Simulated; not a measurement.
Input

```
crystal:
  lattice:
    - [7.2700394485, 0.0, 0.0]
    - [0.0, 5.7227453154, 0.0]
    - [0.0, 0.0, 25.3947184652]
  atoms:
    - { symbol: S, position: [0.5, 0.2552453932, 0.3347152681] }
    - { symbol: S, position: [0.0, 0.2552453932, 0.3347152681] }
    - { symbol: Zr, position: [0.25, 0.0, 0.3760364511] }
    - { symbol: Zr, position: [0.75, 0.0, 0.3760364511] }
    - { symbol: S, position: [0.5, 0.7447546068, 0.4173576341] }
    - { symbol: S, position: [0.0, 0.7447546068, 0.4173576341] }
    - { symbol: S, position: [0.75, 0.2552453932, 0.458678817] }
    - { symbol: S, position: [0.25, 0.2552453932, 0.458678817] }
    - { symbol: Zr, position: [0.5, 0.0, 0.5] }
    - { symbol: Zr, position: [0.0, 0.0, 0.5] }
    - { symbol: S, position: [0.75, 0.7447546068, 0.541321183] }
    - { symbol: S, position: [0.25, 0.7447546068, 0.541321183] }
    - { symbol: S, position: [0.0, 0.2552453932, 0.5826423659] }
    - { symbol: S, position: [0.5, 0.2552453932, 0.5826423659] }
    - { symbol: Zr, position: [0.75, 0.0, 0.6239635489] }
    - { symbol: Zr, position: [0.25, 0.0, 0.6239635489] }
    - { symbol: S, position: [0.0, 0.7447546068, 0.6652847319] }
    - { symbol: S, position: [0.5, 0.7447546068, 0.6652847319] }
basis:
  ecutwfc: 420
kpoints:
  mp_grid: { grid: [4, 5, 1] }
hamiltonian:
  xc: pbe
  dispersion: d3bj
scf:
  occupations: { method: gaussian, width: 0.05 }
output:
  forces: true
  eigenvalues: true
  write_density: true
  write_potential: true
  elf: true
  volumetric_format: npy
relax:
  adjacent_minimum: "off"
  f_tol: 0.03
  max_steps: 70
  constraints: [{ sites: [0, 1, 2, 3, 4, 5, 6, 7] }]
efield:
  axis: 3
  dipole_correction: true
  ramp_width: 0.04
```

Launched as:

```sh
dft run input.yaml --threads 4 --pin off --max-ram 10240MiB --backend cpu --events-out ev --progress --plain --runs-dir out
```

The fields are those of the run's last geometry, not of the input's.

Relaxed with some atoms held in place (force components of up to 1.9 eV/Å remain on those).

Theory: DFT PBE+D3(BJ), scalar-relativistic, plane waves, PAW.

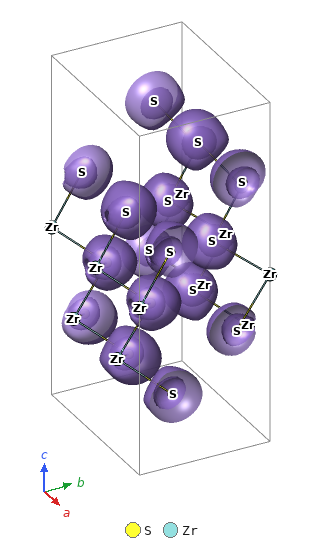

ZrS2 (slab). Isosurface of the electron localisation function at 0.8 (purple), seen at an oblique angle. Core shells and regions of very low density are left out. Sticks mark near contacts.

Identify the bonds, lone pairs and shells in this picture.

Answer. At this value the surface marks out twelve regions wrapped around S (the valence shell of each), counted in one cell of 18 atoms. Counts are for one cell; the picture repeats the cell along the surface. Along the contacts the grid gives the following. Zr–S (2.44 Å): the ELF peaks at about 0.85 in the valence shell of S, 0.8 Å from its nucleus, and is about 0.40 at the midpoint. Zr–S (2.51 Å): the ELF peaks at about 0.85 in the valence shell of S, 0.8 Å from its nucleus, and is about 0.40 at the midpoint.

Does the calculation make it a metal, or give it a gap?

Answer. It is gapped, with a Kohn–Sham gap of 1.0 eV on the k-point mesh, an upper bound to the gap of this method.

Run time: a run of the PBE+D3(BJ) relaxation behind this (18 atoms in its input) took 2.9 min of wall time on 4 threads of Arm Neoverse V2, with a peak memory of 2.3 GiB. The host was shared, so the time is rough. The program was a development build.
